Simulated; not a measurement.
Structure data:

```
Sb
1.0
     4.21340    0.00000    0.00000
    -2.10670    3.64891    0.00000
     0.00000    0.00000   11.00271
Sb
6
Direct
  0.00000 0.00000 0.23364
  0.66667 0.33333 0.09969
  0.66667 0.33333 0.56697
  0.33333 0.66667 0.43303
  0.33333 0.66667 0.90031
  0.00000 0.00000 0.76636
```

### Interpret the file: composition, symmetry and coordination.

The element is antimony. Its lattice is rhombohedral (trigonal R), its space group R-3m (No. 166). Among the common structure types it is α-arsenic (A7) type. The cell holds six atoms. About every Sb there are three Sb in a trigonal pyramidal arrangement at 2.84 Å. The bonds build Sb layers parallel to (001).

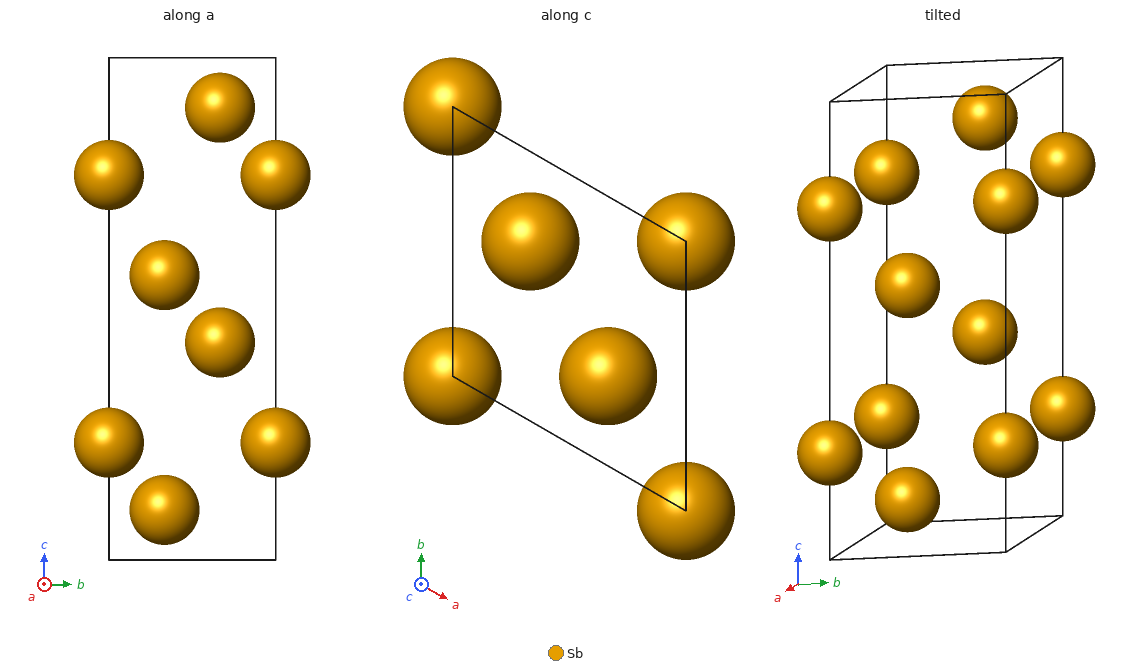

The crystal in a spheres-only representation, seen along the a axis, along the c axis and slightly off an axis. The parallelepiped is the conventional unit cell. Colours: antimony orange.

It derives from a measured structure from the Crystallography Open Database. The cell was then strained or its atoms displaced on purpose. A calculation with the program used it as input.

At this level of theory the cell isn't at rest (compressed, at 5 GPa), so its distances can differ from those at equilibrium, the more so the softer the solid.

Run time: the run behind this (2 atoms in its input) took 5.2 s of wall time on one thread of Arm Neoverse V2, with a peak memory of 0.37 GiB. Command: `dft run input.yaml --threads 1 --pin off --max-ram 3072MiB --backend cpu --events-out ev --progress --plain --runs-dir out`. The host was shared, and the program was a development build.
